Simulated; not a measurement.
System: NaCoO₂, space group R-3m (No. 166).

Structure:
```xyz
4
Lattice="1.4408 0.8318 5.1602 -1.4408 0.8318 5.1602 0.0000 -1.6636 5.1602" Properties=species:S:1:pos:R:3 pbc="T T T"
Na    0.0000    0.0000    0.0000
Co    0.0000    0.0000    7.7403
O     0.0000    0.0000    3.5634
O     0.0000    0.0000   11.9172
```

Method: Born effective charges by linear response at the zone centre, in units of the proton charge, Cartesian axes of the given cell; DFT, r2SCAN, plane waves, PAW. Level: r2SCAN, no spin polarisation.

periodic directions 3; potentials PAW; wave cutoff 500 eV; k mesh 8×8×8.

Describe the result: the mean Born effective charge of each atom. The cases: Na; Co; O 1; O 2.

The largest in size is that of Co, 2.22 e, and the charges add up to 0.00 e. Co is the most anisotropic: its diagonal components run from 0.81 to 2.92 e. The Born charge xx, in e, is 0.934 for Na, 2.922 for Co, −1.928 for O 1 and −1.928 for O 2. The Born charge zz, in e, is 1.500 for Na, 0.815 for Co, −1.157 for O 1 and −1.157 for O 2.

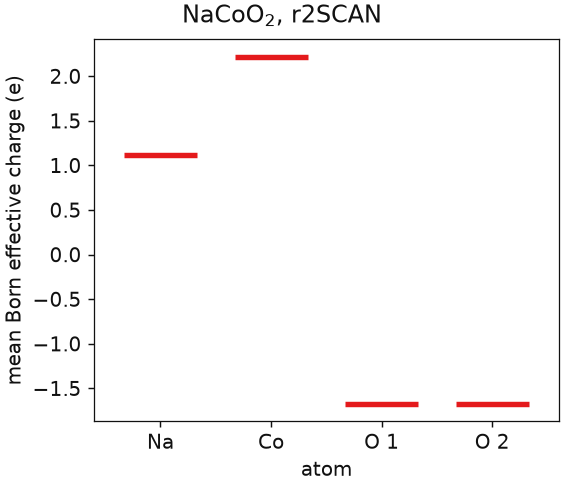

Keep in mind: run without spin, though Co often carries a moment.

Timing: the run behind this (4 atoms in its input) took 3.4 min of wall time on 2 threads of Arm Neoverse V1, with a peak memory of 1.6 GiB. Command: `dft run input.yaml --threads 2 --pin off --max-ram 2211MiB --backend cpu --events-out ev --progress --plain --runs-dir out`. The host was shared, and the program was a development build.
